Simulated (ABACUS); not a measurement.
## A series of single points on Ag

System: Ag (1 atom in the cell).
Method: Kohn-Sham DFT of a periodic cell, PBE, PseudoDojo NC SR 0.4.1 PBE standard, no spin polarisation (ABACUS 3.10.1).

The 7 runs differ only in the geometry, by an even scaling of the cell at fixed fractional positions. The structure derives from an entry of the Crystallography Open Database.

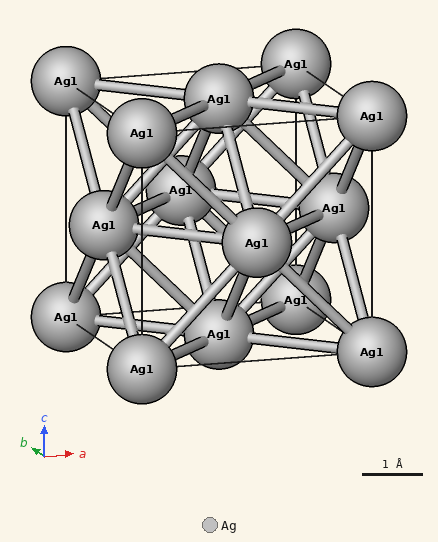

Figure 1. The structure of run 4 (ball-and-stick view of the cell 4 times as large as that of the calculation, set on its symmetry axes, seen slightly off an axis; atoms are numbered from 1 in the order of the input).

## The input of run 4
```
INPUT_PARAMETERS
suffix              Ag
calculation         scf
basis_type          pw
pseudo_dir          ./
symmetry            1
dft_functional      pbe
ecutwfc             82
pseudo_rcut         10
nspin               1
nbands              14
ks_solver           dav
smearing_method     fd
smearing_sigma      0.00367493
scf_thr             1e-08
scf_nmax            100
mixing_type         broyden
mixing_beta         0.7
cal_force           1
cal_stress          1
kpar                4
```

## File STRU of run 4
```
ATOMIC_SPECIES
Ag 107.8682 Ag.upf

LATTICE_CONSTANT
1.8897261246

LATTICE_VECTORS
0.0000000000 2.0427500000 2.0427500000
2.0427500000 0.0000000000 2.0427500000
2.0427500000 2.0427500000 0.0000000000

ATOMIC_POSITIONS
Direct

Ag
0.0
1
0.0000000000 0.0000000000 0.0000000000 1 1 1
```

## File KPT of run 4
```
K_POINTS
0
Gamma
11 11 11 0 0 0
```

Command:
```bash
OMP_NUM_THREADS=1 mpirun -np 4 abacus > log
```

Lattice vectors (Å) and fractional positions of run 4:
```
   0.000000    2.042750    2.042750
   2.042750    0.000000    2.042750
   2.042750    2.042750    0.000000
Ag  0.000000  0.000000  0.000000
```

Run 6 differs from it as follows:
```diff
-0.0000000000 2.0427500000 2.0427500000
-2.0427500000 0.0000000000 2.0427500000
-2.0427500000 2.0427500000 0.0000000000
+0.0000000000 2.0696313722 2.0696313722
+2.0696313722 0.0000000000 2.0696313722
+2.0696313722 2.0696313722 0.0000000000
```

## Results, with one run withheld

```tsv
run	volume per atom (Å³)	free energy per atom, from the lowest run given (meV)	pressure (GPa)
1	16.025	63.03	12.96
2	16.366	38.79	9.70
3	16.707	21.02	6.75
4	17.048	8.94	4.26
5	17.389	1.81	2.09
6	17.730	?	?
7	18.071	0.00	−1.44
```

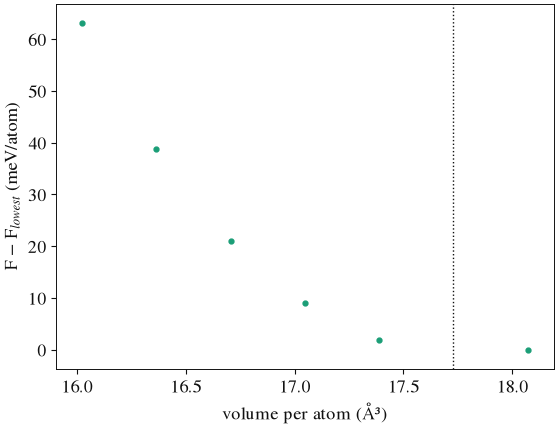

Figure 2. Free energy per atom of the runs given; the dotted line marks run 6.

What should run 6 give?

A cubic polynomial in V^(−2/3) (the Birch–Murnaghan form), fitted to the 6 runs given, misses them by at most 0.01 meV per atom. With x = V^(−2/3) − 0.15177 Å⁻², it reads F = 13.092 + 5642.2 x + 5.81e+05 x² + 3.8034e+06 x³ (meV per atom). At run 6 it gives −0.99 meV per atom, and the run itself gives −0.97. The slope of the fit gives a pressure −dF/dV of 0.38 GPa there, and the run prints 0.20 GPa. The two needn't agree exactly: the fit is approximate, and the printed stress carries an error of its own. The fit has its minimum at 17.805 Å³ per atom, where V d²F/dV² gives 89.9 GPa: the bulk modulus at this level, since symmetry fixes the shape and the positions.

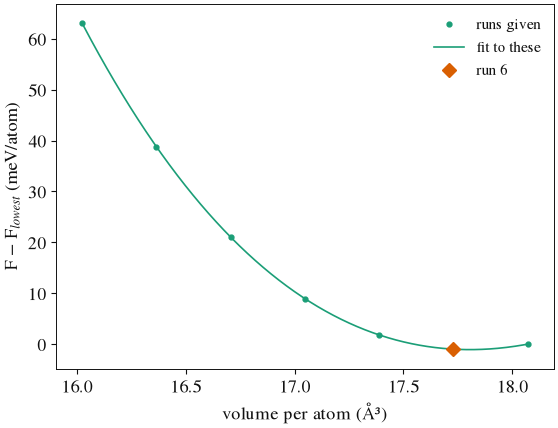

Figure 3. The fit and the withheld run.

## Some lines of the output (run 6)
```
[...]
                          Volume (Bohr^3) = 119.648
                             Volume (A^3) = 17.73
 E_Fermi        1.2620782257         17.1714551914
 E_Fermi        1.2261227454         16.6822557844
 E_Fermi        1.2386869858         16.8532010459
 E_Fermi        1.2369816230         16.8299983939
 E_Fermi        1.2367379676         16.8266832929
 E_Fermi        1.2367702463         16.8271224660
 E_KS(sigma->0) -310.0380342885      -4218.2838630427
 E_Fermi        1.2367734672         16.8271662892
 final etot is -4218.2856225 eV
 EFERMI = 16.827166289 eV
 TOTAL-PRESSURE: 2.036525 KBAR
 !FINAL_ETOT_IS -4218.2856225184923460 eV
```

Run times: 7 timed runs behind this (PBE equation of state) took 1.8 to 4.4 s of wall time each (median 2.1 s), on 4 MPI ranks of Intel Xeon 6975P-C (Granite Rapids). The hosts were shared with other jobs.
